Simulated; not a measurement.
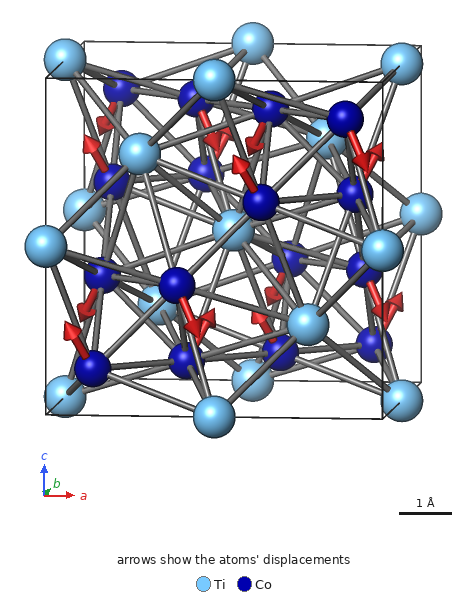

One vibrational mode of a crystal of TiCo₂ at the zone centre. The red arrows give the relative displacements of the atoms. Style: ball-and-stick. Shown: the conventional cell (4 times the calculation's cell), from a free direction. Lengths and directions refer to the drawn axes.

The calculation used DFT PBEsol, scalar-relativistic, plane waves, PAW. (plane-wave cutoff 420 eV; k-point mesh 10 × 10 × 10; occupations fermi dirac; smearing width 0.15 eV; no spin polarisation)

The frequencies depend somewhat on the k-mesh and the smearing.

**Describe the mode and give its frequency.**

This is the E_u mode (doubly degenerate; one member of the set is drawn) at 207 cm⁻¹, optical level 3 of 6, counted from below, silent by symmetry (neither infrared- nor Raman-active). The Ti atoms stay at rest; atoms of one kind move against one another, with no net shift of their sublattice.

Limits of the set-up: an element that often carries a moment was run without spin polarisation.

Timing: a run of the PBEsol phonon calculation behind this needed 2.8 min of wall time on 2 threads of virtual AMD Turin (Zen 5), with a peak memory of 3.7 GiB. The host was shared, so the time is rough. The program was a development build.
